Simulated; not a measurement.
System: Ti, space group P6_3/mmc (No. 194).

Starting cell:
```
CELL_PARAMETERS angstrom
-2.93846 0.00000 0.00000
-1.46923 -2.54478 0.00000
0.00000 0.00000 13.95190
ATOMIC_POSITIONS crystal
Ti 0.33333 0.33333 0.91668
Ti 0.33333 0.33333 0.25002
Ti 0.33333 0.33333 0.58335
Ti 0.66667 0.66667 0.08335
Ti 0.66667 0.66667 0.41668
Ti 0.66667 0.66667 0.75002
```

How it was computed, with an electronic-structure code: rigid opening of a crystal across a plane by lengthening cell vector c along the normal, one cut a cell, unrelaxed, by plane-wave density functional theory with PAW datasets, free energies less that of the undisturbed cell; scalar-relativistic. Level: PBE, no spin polarisation.

wave cutoff 420 eV; k mesh 23×23×5; occupations Gaussian; smearing width 0.15 eV; k shift (0, 0, 0) (mesh steps); start relaxed; height of the cut 0 (fraction of cell vector c).

Describe the result: the separation energy and traction against opening. The opening takes the values −0.30, 0.00, 0.25, 0.50, 1.00, 2.00, 3.00, 6.00 Å.

The energy rises on both sides of the starting structure, which is therefore the lowest of these points. The separation energy is 401.9 mJ/m² at opening −0.30 Å and 4134.8 mJ/m² at 6.00 Å; the lowest computed point is at opening 0.00 Å (0.0 mJ/m²), in a single well. The traction goes from −31.45 GPa at opening −0.30 Å to 0.03 GPa at 6.00 Å, not monotonically, with a high of 21.24 GPa at 1.00 Å. The greatest sampled traction is 21.2 GPa. The opening at greatest traction is 1 Å.

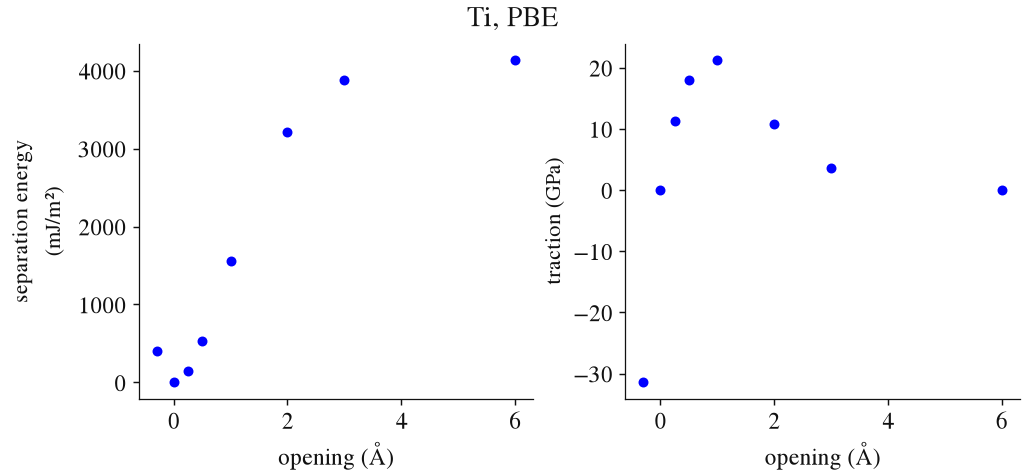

Run times: 8 of the runs behind this (PBE single point; inputs of 6 atoms) needed 12 to 38 s of wall time each (median 26 s), on 2 threads of Intel Xeon 6975P-C (Granite Rapids). Launch command: `dft run input.yaml --threads 2 --pin off --max-ram 5120MiB --backend cpu --events-out ev --progress --plain --runs-dir out`. The hosts were shared, so the times are rough. The program was a development build.
